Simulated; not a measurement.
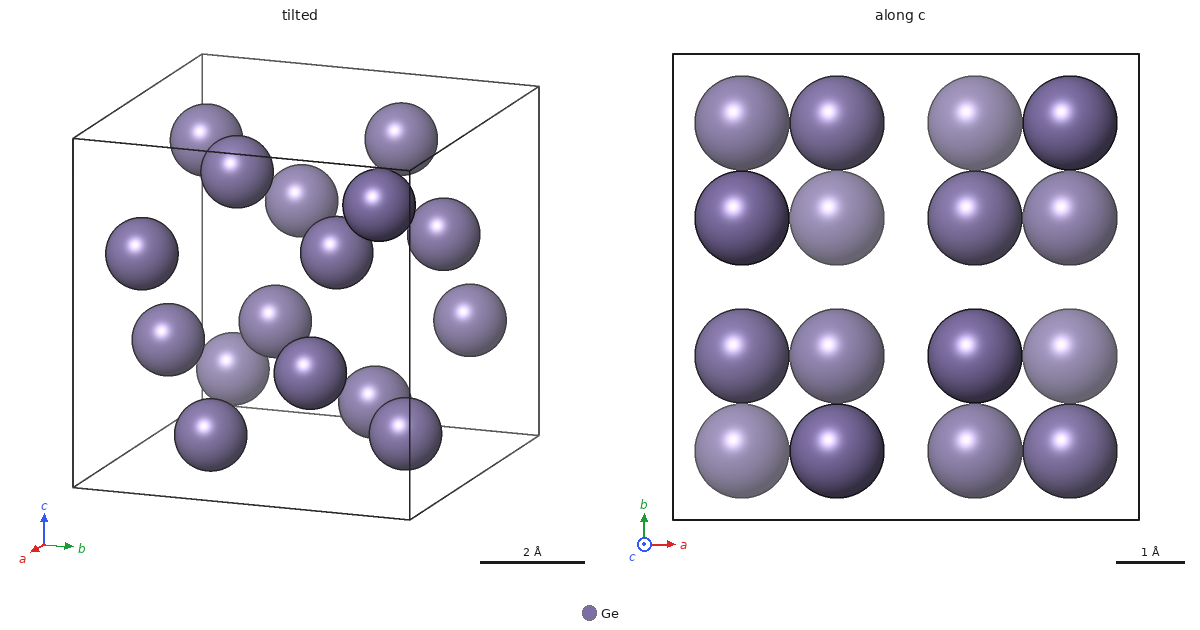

The image is a spheres-only drawing of a crystal, viewed slightly off an axis and along the c axis. Atoms at the boundary of the conventional unit cell (the box) are drawn once for each face, edge or corner they touch.

Ge, space group Ia-3 (No. 206), a = 6.94 Å, b = 6.94 Å, c = 6.94 Å, α = 90.00°, β = 90.00°, γ = 90.00°.

All computed values are from the program, DFT PBEsol, scalar-relativistic, plane waves, PAW. Settings: a kinetic-energy cutoff of 420 eV, k-points about 0.16 Å⁻¹ apart, Gaussian smearing of 0.15 eV, no spin polarisation.

Is it conducting or gapped at this level?

Answer. No gap: in this calculation bands cross the Fermi level.

What pressure does the calculation give for this cell?

Answer. The computed pressure is 0.0 GPa, close to zero.

The structure was taken from a structure listed in the Materials Project. Earlier steps of the study, as a rule a relaxation of our own, may have changed the cell and positions, so they can lie some per cent off the listed ones. It was run through an electronic-structure code as a DFT input.

Timing: the PBEsol single point behind this (8 atoms in its input) needed 14 s (wall time) on 2 threads of Arm Neoverse V2, with a peak memory of 0.63 GiB. Launch command: `dft run input.yaml --threads 2 --pin off --max-ram 5120MiB --backend cpu --events-out ev --progress --plain --runs-dir out`. The host was shared with other jobs. The program was a development build.
